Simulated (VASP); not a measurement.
# Optical-spectrum calculation of HgTe (part 3 of 3)

HgTe (2 atoms in the cell); Kohn-Sham DFT of a periodic cell, PBE, VASP PAW PBE potentials, recommended, no spin polarisation (VASP 6.6.1); cutoff 520 eV, 10×10×10 k-mesh, Gaussian smearing of 0.03 eV. The structure derives from an entry of the Crystallography Open Database.

Geometry of the input (Å; fractional positions):
```
0.0000  3.2580  3.2580
3.2580  0.0000  3.2580
3.2580  3.2580  0.0000
Hg 0.0000  0.0000  0.0000
Te 0.2500  0.2500  0.2500
```

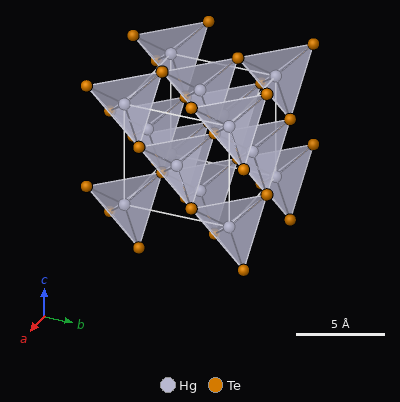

Figure 1. The input geometry (polyhedral view of the cell 4 times as large as that of the calculation, set on its symmetry axes, seen at an oblique angle; polyhedra are completed across the faces of the cell).

### Parts of OUTCAR, continued
```
  frequency dependent IMAGINARY DIELECTRIC FUNCTION (independent particle, no local field effects) current-current
     E(ev)      X         Y         Z        XY        YZ        ZX
  --------------------------------------------------------------------------------------------------------------
     0.00000     0.00000     0.00000     0.00000     0.00000     0.00000     0.00000
     0.62589    59.63898    59.63898    59.63898    -0.00000    -0.00000    -0.00000
     1.25178     9.75738     9.75738     9.75738     0.00000     0.00000     0.00000
     1.87767    10.52471    10.52471    10.52471     0.00000     0.00000     0.00000
     2.50356     0.98908     0.98908     0.98908    -0.00000    -0.00000    -0.00000
     3.12946     7.95460     7.95460     7.95460    -0.00000    -0.00000     0.00000
     3.75535     1.07915     1.07915     1.07915    -0.00000    -0.00000    -0.00000
     4.38124     4.17117     4.17117     4.17117    -0.00000    -0.00000    -0.00000
     5.00713     9.09224     9.09224     9.09224    -0.00000     0.00000    -0.00000
     5.63302    12.25603    12.25603    12.25603     0.00000     0.00000     0.00000
     6.25891     8.56323     8.56323     8.56323     0.00000    -0.00000    -0.00000
     6.88480     6.22164     6.22164     6.22164    -0.00000     0.00000     0.00000
     7.51069     2.77620     2.77620     2.77620    -0.00000    -0.00000    -0.00000
     8.13659     3.84884     3.84884     3.84884    -0.00000     0.00000    -0.00000
     8.76248     2.02154     2.02154     2.02154    -0.00000     0.00000    -0.00000
     9.38837     1.96840     1.96840     1.96840     0.00000     0.00000     0.00000
    10.01426     0.75185     0.75185     0.75185    -0.00000     0.00000    -0.00000
    10.64015     0.79016     0.79016     0.79016    -0.00000    -0.00000     0.00000
    11.26604     0.80996     0.80996     0.80996    -0.00000    -0.00000    -0.00000
    11.89193     1.09665     1.09665     1.09665    -0.00000     0.00000     0.00000
    12.51782     1.38149     1.38149     1.38149    -0.00000    -0.00000    -0.00000
    13.14371     0.63886     0.63886     0.63886     0.00000     0.00000     0.00000
    13.76961     0.68623     0.68623     0.68623    -0.00000    -0.00000     0.00000
    14.39550     0.42614     0.42614     0.42614    -0.00000    -0.00000     0.00000
    15.02139     0.73951     0.73951     0.73951     0.00000     0.00000    -0.00000
    15.64728     0.35864     0.35864     0.35864     0.00000     0.00000    -0.00000
    16.27317     0.38317     0.38317     0.38317     0.00000    -0.00000     0.00000
    16.89906     0.51476     0.51476     0.51476    -0.00000     0.00000    -0.00000
    17.52495     0.73308     0.73308     0.73308    -0.00000    -0.00000    -0.00000
    18.15084     0.51163     0.51163     0.51163    -0.00000    -0.00000    -0.00000
    18.77674     0.25859     0.25859     0.25859    -0.00000    -0.00000    -0.00000
    19.40263     0.50234     0.50234     0.50234    -0.00000    -0.00000     0.00000
    20.02852     0.34531     0.34531     0.34531    -0.00000     0.00000    -0.00000
    20.65441     0.21892     0.21892     0.21892    -0.00000     0.00000    -0.00000
    21.28030     0.51651     0.51651     0.51651     0.00000    -0.00000     0.00000
    21.90619     0.38446     0.38446     0.38446     0.00000     0.00000    -0.00000
    22.53208     0.32177     0.32177     0.32177    -0.00000     0.00000    -0.00000
    23.15797     0.28495     0.28495     0.28495     0.00000     0.00000    -0.00000
    23.78386     0.18972     0.18972     0.18972    -0.00000    -0.00000    -0.00000
    24.40976     0.29237     0.29237     0.29237    -0.00000    -0.00000     0.00000
    25.03565     0.31183     0.31183     0.31183     0.00000    -0.00000     0.00000
    25.66154     0.31337     0.31337     0.31337    -0.00000     0.00000    -0.00000
    26.28743     0.38059     0.38059     0.38059    -0.00000    -0.00000    -0.00000
    26.91332     0.30838     0.30838     0.30838    -0.00000     0.00000    -0.00000
    27.53921     0.19905     0.19905     0.19905     0.00000     0.00000     0.00000
    28.16510     0.19139     0.19139     0.19139    -0.00000     0.00000    -0.00000
    28.79099     0.24125     0.24125     0.24125    -0.00000    -0.00000     0.00000
    29.41688     0.18005     0.18005     0.18005    -0.00000    -0.00000    -0.00000
    30.04278     0.28520     0.28520     0.28520     0.00000    -0.00000    -0.00000
    30.66867     0.27420     0.27420     0.27420     0.00000    -0.00000    -0.00000
    31.29456     0.24800     0.24800     0.24800     0.00000     0.00000    -0.00000
    31.92045     0.25023     0.25023     0.25023    -0.00000    -0.00000    -0.00000
    32.54634     0.21453     0.21453     0.21453     0.00000    -0.00000    -0.00000
    33.17223     0.31298     0.31298     0.31298    -0.00000     0.00000     0.00000
    33.79812     0.23602     0.23602     0.23602    -0.00000    -0.00000    -0.00000
    34.42401     0.15154     0.15154     0.15154     0.00000     0.00000    -0.00000
    35.04991     0.12483     0.12483     0.12483    -0.00000    -0.00000    -0.00000
    35.67580     0.17842     0.17842     0.17842    -0.00000    -0.00000    -0.00000
    36.30169     0.17297     0.17297     0.17297    -0.00000    -0.00000    -0.00000
    36.92758     0.26293     0.26293     0.26293     0.00000     0.00000     0.00000
    37.55347     0.16346     0.16346     0.16346     0.00000     0.00000    -0.00000
    38.17936     0.18089     0.18089     0.18089     0.00000    -0.00000    -0.00000
    38.80525     0.17879     0.17879     0.17879    -0.00000     0.00000    -0.00000
    39.43114     0.18251     0.18251     0.18251    -0.00000    -0.00000    -0.00000
    40.05703     0.15309     0.15309     0.15309     0.00000     0.00000    -0.00000
    40.68293     0.22416     0.22416     0.22416    -0.00000    -0.00000     0.00000
    41.30882     0.13762     0.13762     0.13762     0.00000    -0.00000    -0.00000
    41.93471     0.18186     0.18186     0.18186     0.00000    -0.00000     0.00000
    42.56060     0.20601     0.20601     0.20601     0.00000    -0.00000     0.00000
    43.18649     0.14475     0.14475     0.14475    -0.00000    -0.00000    -0.00000
    43.81238     0.19333     0.19333     0.19333     0.00000    -0.00000     0.00000
    44.43827     0.21874     0.21874     0.21874     0.00000    -0.00000    -0.00000
    45.06416     0.15959     0.15959     0.15959    -0.00000    -0.00000    -0.00000
    45.69006     0.09875     0.09875     0.09875    -0.00000    -0.00000    -0.00000
    46.31595     0.08194     0.08194     0.08194    -0.00000    -0.00000    -0.00000
    46.94184     0.03350     0.03350     0.03350    -0.00000    -0.00000    -0.00000
    47.56773     0.00075     0.00075     0.00075     0.00000    -0.00000     0.00000
    48.19362     0.00262     0.00262     0.00262     0.00000    -0.00000     0.00000
    48.81951     0.00174     0.00174     0.00174     0.00000     0.00000    -0.00000
    49.44540     0.00041     0.00041     0.00041    -0.00000    -0.00000     0.00000
    50.07129     0.00205     0.00205     0.00205     0.00000    -0.00000    -0.00000
    50.69718     0.00062     0.00062     0.00062    -0.00000    -0.00000    -0.00000
    51.32308     0.00048     0.00048     0.00048    -0.00000     0.00000    -0.00000
    51.94897    -0.00000    -0.00000    -0.00000    -0.00000    -0.00000    -0.00000
    52.57486    -0.00000    -0.00000    -0.00000    -0.00000    -0.00000    -0.00000
    53.20075    -0.00000    -0.00000    -0.00000    -0.00000    -0.00000    -0.00000
    53.82664    -0.00000    -0.00000    -0.00000    -0.00000    -0.00000    -0.00000
    54.45253    -0.00000    -0.00000    -0.00000    -0.00000    -0.00000    -0.00000
    55.07842    -0.00000    -0.00000    -0.00000    -0.00000    -0.00000    -0.00000
    55.70431    -0.00000    -0.00000    -0.00000    -0.00000    -0.00000    -0.00000
    56.33021    -0.00000    -0.00000    -0.00000    -0.00000    -0.00000    -0.00000
    56.95610    -0.00000    -0.00000    -0.00000    -0.00000    -0.00000    -0.00000
    57.58199    -0.00000    -0.00000    -0.00000    -0.00000    -0.00000    -0.00000
    58.20788    -0.00000    -0.00000    -0.00000    -0.00000    -0.00000    -0.00000
    58.83377    -0.00000    -0.00000    -0.00000    -0.00000    -0.00000    -0.00000
    59.45966    -0.00000    -0.00000    -0.00000    -0.00000    -0.00000    -0.00000
    60.08555    -0.00000    -0.00000    -0.00000    -0.00000    -0.00000    -0.00000
    60.71144    -0.00000    -0.00000    -0.00000    -0.00000    -0.00000    -0.00000
    61.33733    -0.00000    -0.00000    -0.00000    -0.00000    -0.00000    -0.00000
    61.96323    -0.00000    -0.00000    -0.00000    -0.00000    -0.00000    -0.00000

  frequency dependent      REAL DIELECTRIC FUNCTION (independent particle, no local field effects) current-current
     E(ev)        X           Y           Z          XY          YZ          ZX
  --------------------------------------------------------------------------------------------------------------
     0.00000    18.77941    18.77941    18.77941     0.00000     0.00000    -0.00000
     0.62589    12.30363    12.30363    12.30363     0.00000     0.00000     0.00000
     1.25178     6.45501     6.45501     6.45501     0.00000     0.00000    -0.00000
     1.87767     6.30288     6.30288     6.30288     0.00000    -0.00000     0.00000
     2.50356    -0.90860    -0.90860    -0.90860    -0.00000    -0.00000    -0.00000
     3.12946     5.30004     5.30004     5.30004    -0.00000    -0.00000    -0.00000
     3.75535     7.92269     7.92269     7.92269    -0.00000    -0.00000     0.00000
     4.38124     1.09084     1.09084     1.09084     0.00000    -0.00000     0.00000
     5.00713     2.65605     2.65605     2.65605    -0.00000     0.00000    -0.00000
     5.63302     2.19315     2.19315     2.19315     0.00000     0.00000    -0.00000
     6.25891    -3.34322    -3.34322    -3.34322     0.00000    -0.00000     0.00000
     6.88480    -2.47970    -2.47970    -2.47970     0.00000    -0.00000     0.00000
     7.51069    -2.31664    -2.31664    -2.31664     0.00000     0.00000     0.00000
     8.13659    -0.62879    -0.62879    -0.62879    -0.00000    -0.00000     0.00000
     8.76248    -0.45576    -0.45576    -0.45576    -0.00000    -0.00000    -0.00000
     9.38837    -1.47070    -1.47070    -1.47070     0.00000     0.00000    -0.00000
    10.01426    -1.18089    -1.18089    -1.18089    -0.00000    -0.00000    -0.00000
    10.64015    -0.46172    -0.46172    -0.46172     0.00000    -0.00000    -0.00000
    11.26604    -0.38149    -0.38149    -0.38149     0.00000     0.00000     0.00000
    11.89193     0.05974     0.05974     0.05974    -0.00000    -0.00000     0.00000
    12.51782    -0.08551    -0.08551    -0.08551     0.00000     0.00000    -0.00000
    13.14371     0.04827     0.04827     0.04827    -0.00000    -0.00000    -0.00000
    13.76961    -0.09661    -0.09661    -0.09661    -0.00000    -0.00000    -0.00000
    14.39550     0.21526     0.21526     0.21526     0.00000    -0.00000     0.00000
    15.02139     0.30719     0.30719     0.30719    -0.00000     0.00000     0.00000
    15.64728     0.33230     0.33230     0.33230     0.00000     0.00000     0.00000
    16.27317     0.59251     0.59251     0.59251     0.00000    -0.00000     0.00000
    16.89906     0.45791     0.45791     0.45791    -0.00000    -0.00000     0.00000
    17.52495     0.41797     0.41797     0.41797     0.00000    -0.00000    -0.00000
    18.15084     0.29202     0.29202     0.29202    -0.00000     0.00000    -0.00000
    18.77674     0.43210     0.43210     0.43210     0.00000    -0.00000     0.00000
    19.40263     0.43230     0.43230     0.43230    -0.00000    -0.00000    -0.00000
    20.02852     0.51736     0.51736     0.51736    -0.00000    -0.00000     0.00000
    20.65441     0.56192     0.56192     0.56192     0.00000     0.00000    -0.00000
    21.28030     0.53538     0.53538     0.53538     0.00000    -0.00000    -0.00000
    21.90619     0.56736     0.56736     0.56736    -0.00000     0.00000    -0.00000
    22.53208     0.59913     0.59913     0.59913     0.00000    -0.00000    -0.00000
    23.15797     0.66004     0.66004     0.66004     0.00000    -0.00000    -0.00000
    23.78386     0.59461     0.59461     0.59461     0.00000    -0.00000    -0.00000
    24.40976     0.66402     0.66402     0.66402    -0.00000    -0.00000    -0.00000
    25.03565     0.69252     0.69252     0.69252    -0.00000    -0.00000     0.00000
    25.66154     0.70827     0.70827     0.70827    -0.00000    -0.00000    -0.00000
    26.28743     0.63828     0.63828     0.63828    -0.00000    -0.00000    -0.00000
    26.91332     0.67406     0.67406     0.67406     0.00000     0.00000     0.00000
    27.53921     0.74554     0.74554     0.74554    -0.00000     0.00000    -0.00000
    28.16510     0.72907     0.72907     0.72907    -0.00000     0.00000    -0.00000
    28.79099     0.71421     0.71421     0.71421    -0.00000    -0.00000     0.00000
    29.41688     0.71413     0.71413     0.71413     0.00000     0.00000    -0.00000
    30.04278     0.79069     0.79069     0.79069    -0.00000     0.00000    -0.00000
    30.66867     0.73879     0.73879     0.73879    -0.00000    -0.00000    -0.00000
    31.29456     0.74907     0.74907     0.74907     0.00000    -0.00000     0.00000
    31.92045     0.76388     0.76388     0.76388    -0.00000    -0.00000    -0.00000
    32.54634     0.79149     0.79149     0.79149    -0.00000     0.00000     0.00000
    33.17223     0.76302     0.76302     0.76302    -0.00000     0.00000     0.00000
    33.79812     0.66331     0.66331     0.66331    -0.00000     0.00000    -0.00000
    34.42401     0.75012     0.75012     0.75012     0.00000     0.00000     0.00000
    35.04991     0.78760     0.78760     0.78760    -0.00000    -0.00000    -0.00000
    35.67580     0.80641     0.80641     0.80641     0.00000     0.00000     0.00000
    36.30169     0.80825     0.80825     0.80825     0.00000     0.00000     0.00000
    36.92758     0.76419     0.76419     0.76419     0.00000     0.00000    -0.00000
    37.55347     0.75595     0.75595     0.75595     0.00000    -0.00000    -0.00000
    38.17936     0.73974     0.73974     0.73974    -0.00000    -0.00000    -0.00000
    38.80525     0.79326     0.79326     0.79326    -0.00000    -0.00000     0.00000
    39.43114     0.76824     0.76824     0.76824     0.00000    -0.00000    -0.00000
    40.05703     0.78274     0.78274     0.78274     0.00000     0.00000    -0.00000
    40.68293     0.78419     0.78419     0.78419     0.00000    -0.00000    -0.00000
    41.30882     0.75191     0.75191     0.75191     0.00000    -0.00000    -0.00000
    41.93471     0.75060     0.75060     0.75060     0.00000     0.00000     0.00000
    42.56060     0.72774     0.72774     0.72774     0.00000     0.00000     0.00000
    43.18649     0.76728     0.76728     0.76728    -0.00000    -0.00000    -0.00000
    43.81238     0.75724     0.75724     0.75724     0.00000    -0.00000    -0.00000
    44.43827     0.72131     0.72131     0.72131    -0.00000     0.00000     0.00000
    45.06416     0.72944     0.72944     0.72944    -0.00000    -0.00000    -0.00000
    45.69006     0.68389     0.68389     0.68389    -0.00000    -0.00000     0.00000
    46.31595     0.67992     0.67992     0.67992    -0.00000     0.00000     0.00000
    46.94184     0.68200     0.68200     0.68200     0.00000     0.00000     0.00000
    47.56773     0.72612     0.72612     0.72612    -0.00000    -0.00000     0.00000
    48.19362     0.75472     0.75472     0.75472    -0.00000    -0.00000    -0.00000
    48.81951     0.77271     0.77271     0.77271    -0.00000    -0.00000    -0.00000
    49.44540     0.78671     0.78671     0.78671    -0.00000    -0.00000    -0.00000
    50.07129     0.79753     0.79753     0.79753    -0.00000    -0.00000    -0.00000
    50.69718     0.80813     0.80813     0.80813    -0.00000    -0.00000    -0.00000
    51.32308     0.81665     0.81665     0.81665    -0.00000    -0.00000    -0.00000
    51.94897     0.82464     0.82464     0.82464    -0.00000    -0.00000    -0.00000
    52.57486     0.83197     0.83197     0.83197    -0.00000    -0.00000    -0.00000
    53.20075     0.83855     0.83855     0.83855    -0.00000    -0.00000    -0.00000
    53.82664     0.84455     0.84455     0.84455    -0.00000    -0.00000    -0.00000
    54.45253     0.85007     0.85007     0.85007    -0.00000    -0.00000    -0.00000
    55.07842     0.85519     0.85519     0.85519    -0.00000    -0.00000    -0.00000
    55.70431     0.85997     0.85997     0.85997    -0.00000    -0.00000    -0.00000
    56.33021     0.86443     0.86443     0.86443    -0.00000    -0.00000    -0.00000
    56.95610     0.86862     0.86862     0.86862    -0.00000    -0.00000    -0.00000
    57.58199     0.87256     0.87256     0.87256    -0.00000    -0.00000    -0.00000
    58.20788     0.87629     0.87629     0.87629    -0.00000    -0.00000    -0.00000
    58.83377     0.87981     0.87981     0.87981    -0.00000    -0.00000    -0.00000
    59.45966     0.88315     0.88315     0.88315    -0.00000    -0.00000    -0.00000
    60.08555     0.88633     0.88633     0.88633    -0.00000    -0.00000    -0.00000
    60.71144     0.88935     0.88935     0.88935    -0.00000    -0.00000    -0.00000
    61.33733     0.89224     0.89224     0.89224    -0.00000    -0.00000    -0.00000
    61.96323     0.89499     0.89499     0.89499    -0.00000    -0.00000    -0.00000
```

### CONTCAR
```
HgTe
   1.00000000000000
     0.0000000000000000    3.2580088205000002    3.2580088205000002
     3.2580088205000002    0.0000000000000000    3.2580088205000002
     3.2580088205000002    3.2580088205000002    0.0000000000000000
  Hg              Te
     1     1
Direct
     0.0000000000000000    0.0000000000000000    0.0000000000000000
     0.2500000000000000    0.2500000000000000    0.2500000000000000

  0.00000000E+00  0.00000000E+00  0.00000000E+00
  0.00000000E+00  0.00000000E+00  0.00000000E+00
```

### Summary

| quantity | value |
| --- | --- |
| outcome | converged |
| space group (tolerance 0.01 Å) | F-43m (216) |
| electrons treated | 18 |
| free energy | −3.6174 eV |
| Fermi energy of the self-consistent step | 2.854 eV |
| gap on the k-point mesh | none (metallic) |
| pressure | 2.53 GPa |
| largest force (length of the vector) | under 0.001 eV/Å |
| hardware | 4 threads of Intel Xeon (Sapphire Rapids), 256 GiB of memory available, shared host |
| wall time | 39 s (CPU time 2.6 min) |
| peak memory | 0.36 GiB |

Spin–orbit coupling is left out, which matters for Hg.
